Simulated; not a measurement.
# Geometry relaxation of Zr$_{7}$S$_{16}$ (charge −4) (part 3 of 3)

Continued. System: Zr$_{7}$S$_{16}$ (defect cell, 23 atoms in the cell, total charge −4). Method: DFT PBE+D3(BJ), scalar-relativistic, plane waves, PAW, no spin polarisation; cutoff 420 eV, 4×4×4 k-mesh, Gaussian smearing of 0.05 eV. The structure derives from an entry of the Crystallography Open Database. It belongs to a series of runs on one base structure; here: Zr vacancy after atom 2 has jumped, atoms relaxed.

Geometry of the input (Å; fractional positions):
```
-5.4525  3.1480  5.7227
5.4525  -3.1480  5.7227
3.6350  6.2960  -5.7227
Zr 0.8750  0.3750  0.2500
Zr 0.3750  -0.1250  0.2500
Zr 0.7500  0.7500  0.5000
Zr 0.6250  0.1250  0.7500
Zr 0.1250  0.6250  0.7500
Zr 0.0000  0.0000  0.0000
Zr 0.5000  0.5000  0.0000
S  0.3360  0.1693  0.2500
S  0.8360  0.6693  0.2500
S  0.2110  0.5443  0.5000
S  0.7110  0.0443  0.5000
S  0.5860  0.4193  0.7500
S  0.0860  0.9193  0.7500
S  0.9610  0.2943  -0.0000
S  0.4610  0.7943  -0.0000
S  0.4140  0.5807  0.2500
S  0.9140  0.0807  0.2500
S  0.2890  0.9557  0.5000
S  0.7890  0.4557  0.5000
S  0.6640  0.8307  0.7500
S  0.1640  0.3307  0.7500
S  0.0390  0.7057  -0.0000
S  0.5390  0.2057  0.0000
```

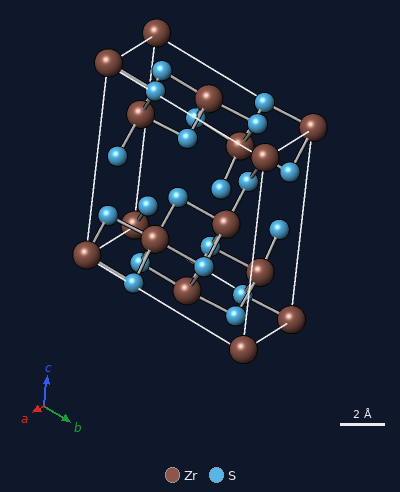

**Figure 1.** The geometry at step 4 of the log (ball-and-stick view of the cell of the calculation, seen slightly off an axis).

Output, continued
```
--- Relaxed structure (7 steps of the walk, 7 accepted, 0 SCFs on fresh bases) ---
  F+E_penalty+E_count = -43729.21475541 eV   max|allowed force component| = 1.872e-2 eV/Å
  atoms:
    - { symbol: Zr, position: [0.888022587892355, 0.37219805257313066, 0.2558115428339953] }
    - { symbol: Zr, position: [0.36778895494164027, -0.11638650973913525, 0.25581154283399543] }
    - { symbol: Zr, position: [0.75, 0.7499999999999999, 0.49999999999999994] }
    - { symbol: Zr, position: [0.6119774121076448, 0.12780194742686923, 0.7441884571660045] }
    - { symbol: Zr, position: [0.13221104505835965, 0.6163865097391351, 0.7441884571660043] }
    - { symbol: Zr, position: [0.005617998418159677, 0.005617998418159676, 0.011235996836319352] }
    - { symbol: Zr, position: [0.4943820015818403, 0.49438200158184026, -0.01123599683631932] }
    - { symbol: S, position: [0.3343712637581968, 0.1575293084058748, 0.2376812640968996] }
    - { symbol: S, position: [0.8328339314256142, 0.6697541887411183, 0.2511145678463387] }
    - { symbol: S, position: [0.20403605792110543, 0.5515818104972788, 0.5] }
    - { symbol: S, position: [0.7107897637245909, 0.04429719134996889, 0.5] }
    - { symbol: S, position: [0.5966899996612972, 0.4198480443089752, 0.7623187359031003] }
    - { symbol: S, position: [0.0817193635792757, 0.9186396208947794, 0.7488854321536611] }
    - { symbol: S, position: [0.9612709890191917, 0.2939503035018021, 0.00036137922092575224] }
    - { symbol: S, position: [0.4609096097982661, 0.7935889242808765, -0.0003613792209256682] }
    - { symbol: S, position: [0.4182806364207244, 0.5813603791052203, 0.25111456784633873] }
    - { symbol: S, position: [0.9033100003387027, 0.0801519556910249, 0.23768126409689955] }
    - { symbol: S, position: [0.29596394207889454, 0.948418189502721, 0.5] }
    - { symbol: S, position: [0.7892102362754089, 0.4557028086500311, 0.49999999999999983] }
    - { symbol: S, position: [0.6671660685743858, 0.8302458112588815, 0.7488854321536614] }
    - { symbol: S, position: [0.165628736241803, 0.342470691594125, 0.7623187359031003] }
    - { symbol: S, position: [0.03909039020173388, 0.7064110757191233, 0.00036137922092577615] }
    - { symbol: S, position: [0.5387290109808082, 0.20604969649819785, -0.0003613792209257276] }
```

Trajectory as extended XYZ (Å, eV, eV/Å), 7 frames, from step=1 to step=7
```
23
Lattice="-5.4525 3.1480 5.7227 5.4525 -3.1480 5.7227 3.6350 6.2960 -5.7227" Properties=species:S:1:pos:R:3:forces:R:3 step=1 energy=-43728.31385
Zr   -1.8175    3.1480    5.7227   -1.0826   1.5909   0.0888
Zr   -1.8175    3.1480    0.0000    1.9191  -0.1421  -0.0888
Zr    1.8175    3.1480    5.7227    0.0000   0.0000   0.0000
Zr    0.0000    6.2960    0.0000    1.0826  -1.5909  -0.0888
Zr    5.4525    3.1480    0.0000   -1.9191   0.1421   0.0888
Zr    0.0000    0.0000    0.0000    0.8772   1.5194   0.0000
Zr    0.0000    0.0000    5.7227   -0.8772  -1.5194   0.0000
S     0.0000    2.0987    1.4607   -0.8085  -0.3969  -0.7039
S     0.0000    2.0987    7.1834    0.3489   0.0973   0.0128
S     3.6350    2.0987    1.4607    0.8091  -0.4671  -0.7948
S    -1.8175    5.2467    1.4607   -0.2725   0.1573   0.0757
S     1.8175    5.2467    1.4607   -0.0605   0.8986  -0.7039
S     7.2700    2.0987    1.4607    0.0902  -0.3508   0.0128
S    -3.6350    2.0987    7.1834   -0.0306   0.0747   0.0820
S     1.8175   -1.0493    7.1834   -0.0800  -0.0109   0.0820
S     1.8175    1.0493    4.2620   -0.0902   0.3508  -0.0128
S    -3.6350    4.1974    4.2620    0.0605  -0.8986   0.7039
S     5.4525    1.0493    4.2620   -0.8091   0.4671   0.7948
S     0.0000    4.1974    4.2620    0.2725  -0.1573  -0.0757
S     3.6350    4.1974    4.2620   -0.3489  -0.0973  -0.0128
S     3.6350    4.1974   -1.4607    0.8085   0.3969   0.7039
S     3.6350   -2.0987    4.2620    0.0800   0.0109  -0.0820
S    -1.8175    1.0493    4.2620    0.0306  -0.0747  -0.0820
23
Lattice="-5.4525 3.1480 5.7227 5.4525 -3.1480 5.7227 3.6350 6.2960 -5.7227" Properties=species:S:1:pos:R:3:forces:R:3 step=2 energy=-43728.89301
Zr   -1.8988    3.2647    5.7170    0.3495  -0.7079   0.1475
Zr   -1.6758    3.1360    0.0058   -0.7878  -0.0513  -0.1475
Zr    1.8175    3.1480    5.7227    0.0000   0.0000   0.0000
Zr    0.0813    6.1793    0.0058   -0.3495   0.7079  -0.1475
Zr    5.3108    3.1601   -0.0058    0.7878   0.0513   0.1475
Zr    0.0724    0.1255    0.0000   -0.4364  -0.7559   0.0000
Zr   -0.0724   -0.1255    5.7227    0.4364   0.7559   0.0000
S    -0.1676    2.0102    1.4994    0.4791   0.2345   0.3320
S    -0.0058    2.0870    7.0995    0.0338   0.0183   0.3348
S     3.7975    2.0049    1.4582   -0.5029   0.2904   0.4581
S    -1.8440    5.2620    1.4694    0.2271  -0.1311   0.1961
S     1.8103    5.4361    1.4994    0.0364  -0.5322   0.3320
S     7.2772    2.1096    1.3768    0.0011  -0.0384   0.3348
S    -3.6381    2.0663    7.1630    0.0484   0.4396   0.0616
S     1.8440   -1.0305    7.1630   -0.3565  -0.2617   0.0616
S     1.8103    1.0385    4.3460   -0.0011   0.0384  -0.3348
S    -3.6278    4.0080    4.2233   -0.0364   0.5322  -0.3320
S     5.2901    1.1431    4.2646    0.5029  -0.2904  -0.4581
S     0.0265    4.1821    4.2533   -0.2271   0.1311  -0.1961
S     3.6408    4.2090    4.3460   -0.0338  -0.0183  -0.3348
S     3.8026    4.2858   -1.4994   -0.4791  -0.2345  -0.3320
S     3.6085   -2.1175    4.2825    0.3565   0.2617  -0.0616
S    -1.8145    1.0817    4.2825   -0.0484  -0.4396  -0.0616
23
Lattice="-5.4525 3.1480 5.7227 5.4525 -3.1480 5.7227 3.6350 6.2960 -5.7227" Properties=species:S:1:pos:R:3:forces:R:3 step=3 energy=-43729.19359
Zr   -1.8719    3.2291    5.7347   -0.0303  -0.0532   0.0462
Zr   -1.7201    3.1415   -0.0120   -0.0309  -0.0528  -0.0462
Zr    1.8175    3.1480    5.7227    0.0000   0.0000   0.0000
Zr    0.0544    6.2149   -0.0120    0.0303   0.0532  -0.0462
Zr    5.3551    3.1546    0.0120    0.0309   0.0528   0.0462
Zr    0.0452    0.0783    0.0000   -0.0872  -0.1510   0.0000
Zr   -0.0452   -0.0783    5.7227    0.0872   0.1510   0.0000
S    -0.1240    2.0370    1.4684    0.0606   0.1045  -0.0038
S     0.0241    2.1003    7.1738    0.0118  -0.0526  -0.1501
S     3.7511    2.0317    1.4703   -0.0865   0.0499  -0.0722
S    -1.8258    5.2515    1.4816    0.0104  -0.0060  -0.0863
S     1.8089    5.3849    1.4684   -0.0602  -0.1047  -0.0038
S     7.2806    2.0770    1.4511    0.0515   0.0161  -0.1501
S    -3.6364    2.1155    7.1870    0.0314  -0.0090  -0.0767
S     1.8023   -1.0565    7.1870    0.0235  -0.0227  -0.0767
S     1.8069    1.0710    4.2717   -0.0515  -0.0161   0.1501
S    -3.6264    4.0592    4.2543    0.0602   0.1047   0.0038
S     5.3365    1.1163    4.2525    0.0865  -0.0499   0.0722
S     0.0083    4.1926    4.2411   -0.0104   0.0060   0.0863
S     3.6110    4.1957    4.2717   -0.0118   0.0526   0.1501
S     3.7590    4.2590   -1.4684   -0.0606  -0.1045   0.0038
S     3.6503   -2.0915    4.2585   -0.0235   0.0227   0.0767
S    -1.8161    1.0325    4.2585   -0.0314   0.0090   0.0767
23
Lattice="-5.4525 3.1480 5.7227 5.4525 -3.1480 5.7227 3.6350 6.2960 -5.7227" Properties=species:S:1:pos:R:3:forces:R:3 step=4 energy=-43729.20964
Zr   -1.8810    3.2331    5.7358   -0.0215   0.0560   0.0300
Zr   -1.7121    3.1356   -0.0131    0.0593   0.0094  -0.0300
Zr    1.8175    3.1480    5.7227    0.0000   0.0000   0.0000
Zr    0.0635    6.2109   -0.0131    0.0215  -0.0560  -0.0300
Zr    5.3471    3.1604    0.0131   -0.0593  -0.0094   0.0300
Zr    0.0488    0.0846    0.0000   -0.0102  -0.0177   0.0000
Zr   -0.0488   -0.0846    5.7227    0.0102   0.0177   0.0000
S    -0.0853    2.0620    1.4620   -0.0629  -0.0063  -0.0286
S     0.0184    2.0907    7.1497   -0.0084   0.0153   0.0498
S     3.7062    2.0576    1.4533    0.0560  -0.0323  -0.0306
S    -1.8177    5.2468    1.4666   -0.0360   0.0208   0.0193
S     1.8067    5.3389    1.4620   -0.0260   0.0576  -0.0286
S     7.2862    2.0867    1.4269   -0.0175  -0.0004   0.0498
S    -3.6349    2.1133    7.1779    0.0189  -0.0234   0.0261
S     1.8049   -1.0567    7.1779    0.0297  -0.0047   0.0261
S     1.8014    1.0613    4.2958    0.0175   0.0004  -0.0498
S    -3.6242    4.1051    4.2608    0.0260  -0.0576   0.0286
S     5.3814    1.0904    4.2695   -0.0560   0.0323   0.0306
S     0.0002    4.1972    4.2561    0.0360  -0.0208  -0.0193
S     3.6166    4.2053    4.2958    0.0084  -0.0153  -0.0498
S     3.7203    4.2341   -1.4620    0.0629   0.0063   0.0286
S     3.6476   -2.0913    4.2676   -0.0297   0.0047  -0.0261
S    -1.8176    1.0347    4.2676   -0.0189   0.0234  -0.0261
23
Lattice="-5.4525 3.1480 5.7227 5.4525 -3.1480 5.7227 3.6350 6.2960 -5.7227" Properties=species:S:1:pos:R:3:forces:R:3 step=5 energy=-43729.21321
Zr   -1.8831    3.2351    5.7579    0.0144  -0.0173  -0.0764
Zr   -1.7093    3.1348   -0.0351   -0.0222   0.0038   0.0764
Zr    1.8175    3.1480    5.7227    0.0000   0.0000   0.0000
Zr    0.0656    6.2089   -0.0351   -0.0144   0.0173   0.0764
Zr    5.3443    3.1612    0.0351    0.0222  -0.0038  -0.0764
Zr    0.0409    0.0708    0.0000    0.0240   0.0416   0.0000
Zr   -0.0409   -0.0708    5.7227   -0.0240  -0.0416   0.0000
S    -0.1040    2.0589    1.4535    0.0052  -0.0185  -0.0181
S     0.0251    2.0924    7.1633   -0.0066  -0.0064   0.0055
S     3.7149    2.0526    1.4690   -0.0191   0.0111   0.0318
S    -1.8203    5.2483    1.4595    0.0223  -0.0129  -0.0270
S     1.8000    5.3567    1.4535    0.0186   0.0047  -0.0181
S     7.2881    2.0801    1.4405    0.0023   0.0089   0.0055
S    -3.6370    2.1052    7.1798   -0.0151  -0.0221   0.0187
S     1.8109   -1.0509    7.1798    0.0116   0.0241   0.0187
S     1.7995    1.0679    4.2822   -0.0023  -0.0089  -0.0055
S    -3.6175    4.0874    4.2692   -0.0186  -0.0047   0.0181
S     5.3727    1.0954    4.2538    0.0191  -0.0111  -0.0318
S     0.0028    4.1958    4.2632   -0.0223   0.0129   0.0270
S     3.6099    4.2037    4.2822    0.0066   0.0064  -0.0055
S     3.7390    4.2371   -1.4535   -0.0052   0.0185   0.0181
S     3.6416   -2.0972    4.2656   -0.0116  -0.0241  -0.0187
S    -1.8155    1.0429    4.2656    0.0151   0.0221  -0.0187
23
Lattice="-5.4525 3.1480 5.7227 5.4525 -3.1480 5.7227 3.6350 6.2960 -5.7227" Properties=species:S:1:pos:R:3:forces:R:3 step=6 energy=-43729.21476
Zr   -1.8827    3.2344    5.7480   -0.0184  -0.0056  -0.0007
Zr   -1.7101    3.1348   -0.0252    0.0044  -0.0188   0.0007
Zr    1.8175    3.1480    5.7227    0.0000   0.0000   0.0000
Zr    0.0652    6.2096   -0.0252    0.0184   0.0056   0.0007
Zr    5.3451    3.1612    0.0252   -0.0044   0.0188  -0.0007
Zr    0.0408    0.0707    0.0000    0.0018   0.0032   0.0000
Zr   -0.0408   -0.0707    5.7227   -0.0018  -0.0032   0.0000
S    -0.1003    2.0532    1.4548   -0.0038   0.0115  -0.0011
S     0.0236    2.0944    7.1619   -0.0048   0.0004   0.0011
S     3.7125    2.0539    1.4628    0.0009  -0.0005   0.0061
S    -1.8166    5.2462    1.4598   -0.0180   0.0104   0.0147
S     1.8068    5.3563    1.4548   -0.0119  -0.0024  -0.0011
S     7.2855    2.0804    1.4391   -0.0027   0.0040   0.0011
S    -3.6373    2.1030    7.1812    0.0010   0.0069  -0.0032
S     1.8126   -1.0496    7.1812   -0.0055  -0.0043  -0.0032
S     1.8020    1.0676    4.2836    0.0027  -0.0040  -0.0011
S    -3.6243    4.0878    4.2679    0.0119   0.0024   0.0011
S     5.3750    1.0941    4.2599   -0.0009   0.0005  -0.0061
S    -0.0009    4.1979    4.2629    0.0180  -0.0104  -0.0147
S     3.6114    4.2016    4.2836    0.0048  -0.0004  -0.0011
S     3.7353    4.2429   -1.4548    0.0038  -0.0115   0.0011
S     3.6399   -2.0985    4.2642    0.0055   0.0043   0.0032
S    -1.8153    1.0450    4.2642   -0.0010  -0.0069   0.0032
23
Lattice="-5.4525 3.1480 5.7227 5.4525 -3.1480 5.7227 3.6350 6.2960 -5.7227" Properties=species:S:1:pos:R:3:forces:R:3 step=7 energy=-43729.21476
Zr   -1.8827    3.2344    5.7480   -0.0184  -0.0056  -0.0008
Zr   -1.7101    3.1348   -0.0252    0.0044  -0.0187   0.0008
Zr    1.8175    3.1480    5.7227    0.0000   0.0000   0.0000
Zr    0.0652    6.2096   -0.0252    0.0184   0.0056   0.0008
Zr    5.3451    3.1612    0.0252   -0.0044   0.0187  -0.0008
Zr    0.0408    0.0707    0.0000    0.0018   0.0032   0.0000
Zr   -0.0408   -0.0707    5.7227   -0.0018  -0.0032   0.0000
S    -0.1003    2.0532    1.4548   -0.0038   0.0115  -0.0011
S     0.0236    2.0944    7.1619   -0.0048   0.0004   0.0011
S     3.7125    2.0539    1.4628    0.0010  -0.0006   0.0060
S    -1.8166    5.2462    1.4598   -0.0179   0.0104   0.0147
S     1.8068    5.3563    1.4548   -0.0119  -0.0024  -0.0011
S     7.2855    2.0804    1.4391   -0.0027   0.0040   0.0011
S    -3.6373    2.1030    7.1812    0.0010   0.0069  -0.0032
S     1.8126   -1.0496    7.1812   -0.0055  -0.0043  -0.0032
S     1.8020    1.0676    4.2836    0.0027  -0.0040  -0.0011
S    -3.6243    4.0878    4.2679    0.0119   0.0024   0.0011
S     5.3750    1.0941    4.2599   -0.0010   0.0006  -0.0060
S    -0.0009    4.1979    4.2629    0.0179  -0.0104  -0.0147
S     3.6114    4.2016    4.2836    0.0048  -0.0004  -0.0011
S     3.7353    4.2429   -1.4548    0.0038  -0.0115   0.0011
S     3.6399   -2.0985    4.2642    0.0055   0.0043   0.0032
S    -1.8153    1.0450    4.2642   -0.0010  -0.0069   0.0032
```

Results in brief

- outcome: converged
- electrons treated: 184
- free energy: −43729.2148 eV
- Fermi energy: 7.424 eV
- gap on the k-point mesh: 0.89 eV
- pressure: −1.73 GPa
- final volume: 523.89 Å³
- largest force (length of the vector) at the end: 0.025 eV/Å
- hardware: 4 threads of Intel Xeon (Granite Rapids), 64 GiB of memory available, shared host
- wall time: 100 s (CPU time 6.5 min)
- peak memory: 2.2 GiB

Notes

Warnings of the run: the SCF threshold is looser than advised for the printed stress.
